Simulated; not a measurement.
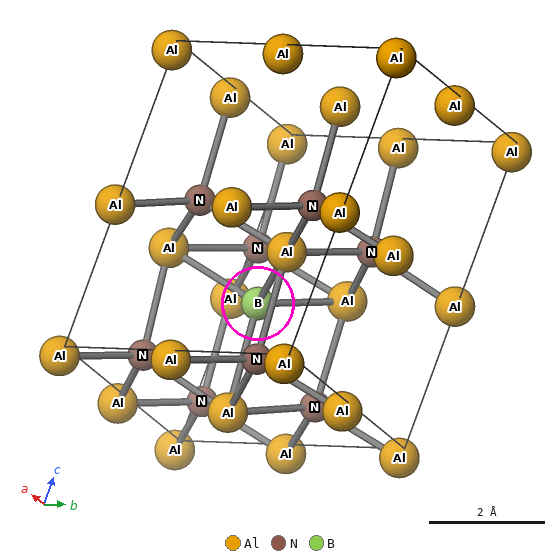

View from a general direction, drawn as a ball-and-stick model. Thin lines show the supercell, with boundary atoms drawn in all their periodic places. The host is AlN, in a cell of 16 sites, and the cell carries a charge of +1. A ring marks the defect's site.

**What defect is present?**

An interstitial boron atom. It is bonded to four Al in a tetrahedral arrangement at about 2.0 Å.

The atoms were relaxed in the host's cell with DFT PBE, scalar-relativistic, plane waves, PAW.

The PBE relaxation behind this (17 atoms in its input) took 2.2 s on 4 threads of Arm Neoverse V2, with a peak memory of 0.44 GiB. The machine was shared, so the time is rough. The program was a development build.
